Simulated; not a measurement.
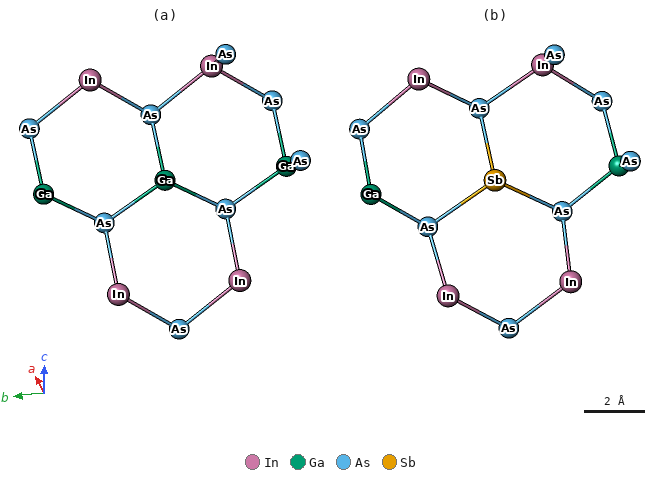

Left: perfect InGaAs2. Right: the same region with one point defect, after relaxing the atoms in a supercell of 32 sites. Style: ball-and-stick. Shown: the atoms within 5.4 Å of one point, in a slice 4.2 Å thick across the line of sight, from a free direction.

Computed with an electronic-structure code, DFT PBE, scalar-relativistic, plane waves, PAW. Set-up: plane-wave cutoff 420 eV; k-point mesh 3 × 3 × 3; occupations gaussian; smearing width 0.1 eV; no spin polarisation. The cell is small and the k-mesh coarse, so the numbers are rough. The axes drawn are those of the host's conventional cell.

Question: Which defect is it?

Answer: A gallium atom is replaced by antimony.

The charge state of the cell is 0.

Question: What does the relaxation do around it?

Answer: In the host the Ga atom has 4 As at 2.52 Å; the Sb atom ends with 4 As at 2.77 Å. Of the host's atoms, an arsenic atom moves furthest from its site, by 0.25 Å. Relaxing the atoms from the host's sites lowers the energy by 0.92 eV. At a tolerance of 0.02 Å the relaxed supercell has space group I-42m.

Wall time of the runs with 32 atoms in the input, where recorded: PBE single point, 57 s on 4 threads of Intel Xeon Platinum 8259CL (Skylake/Cascade Lake); PBE relaxation, 3.9 min on 4 threads of AMD EPYC 7B13 (Zen 3). This isn't a like-for-like benchmark. The machines were shared, so the times are rough. The program was a development build.
